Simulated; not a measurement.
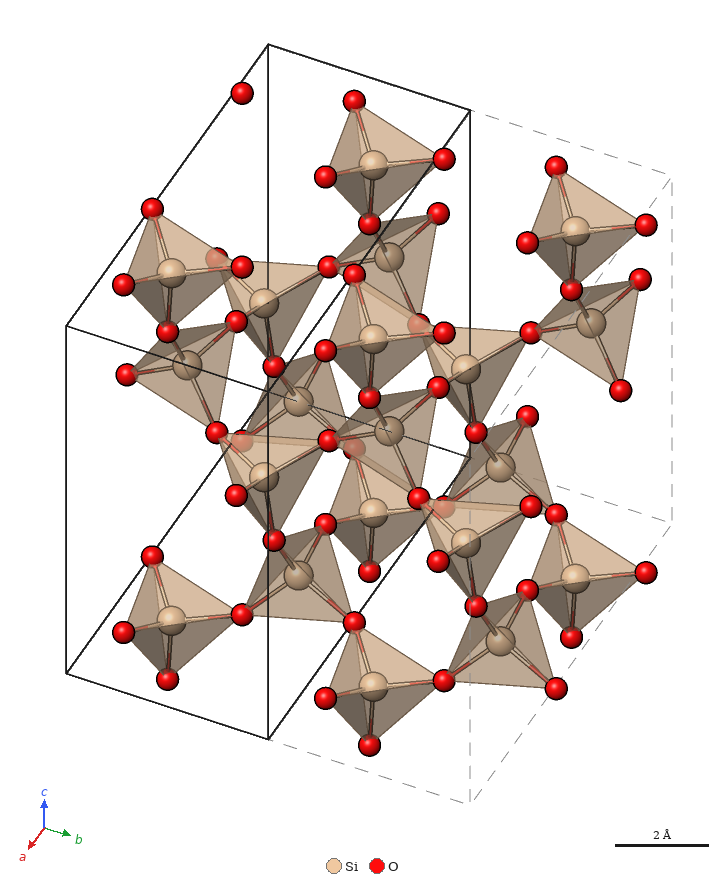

Drawn in the polyhedral manner and seen along [111]. Solid lines give the conventional unit cell, repeated here 1×2×1 times. Some atoms of the next cells are drawn as well.

Lattice: a = 8.74 Å, b = 5.14 Å, c = 8.83 Å, α = 90.00°, β = 108.91°, γ = 90.00°.

Bond cut-offs: O–Si up to 2.05 Å (cut-off distances).

The composition is SiO2.

### What kind of lattice is this?

Base-centred monoclinic.

### Give the coordination environment of O.

Two Si in a bent arrangement at about 1.6 Å.

### What kind of network do the bonds form?

The bonds build a three-dimensional framework.

### What are the polyhedra, and do they share corners, edges or faces?

The polyhedra are SiO4 tetrahedra; they share corners.

It goes back to a structure as deposited in the Crystallography Open Database. The structure drawn was relaxed with the program, DFT PBE, scalar-relativistic, plane waves, PAW.

Timing: the PBE cell relaxation behind this (12 atoms in its input) took 2.7 min of wall time on one thread of Intel Xeon Platinum 8488C (Sapphire Rapids), with a peak memory of 0.6 GiB. The host was shared, and the program was a development build.
